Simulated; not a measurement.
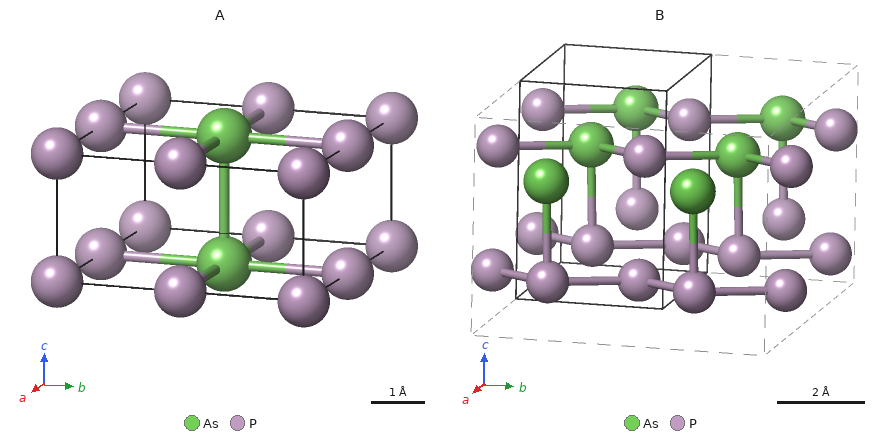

Two structures of AsP3, each relaxed to rest (conventional cells in solid outline, small ones repeated, not to one scale). Method: DFT PBE+D3(BJ), scalar-relativistic, plane waves, PAW, without spin polarisation.

### Describe A and B.

A: 4 atoms a cell on a primitive tetragonal lattice, P4/mmm. B: 4 atoms a cell on a primitive monoclinic lattice, Pm.

### Which has the lower energy, and by how much?

B is lower, by 60 meV/atom at this level of theory (energies at zero smearing). Volumes: A 15.4, B 16.8 Å³/atom.

Of two timed runs behind this (PBE+D3(BJ) cell relaxation), the shorter needed 2 min of wall time and the longer 2.6 min, on one thread of Intel Xeon 6975P-C (Granite Rapids) or Intel Xeon Platinum 8259CL (Skylake/Cascade Lake). Shared hosts; development build.
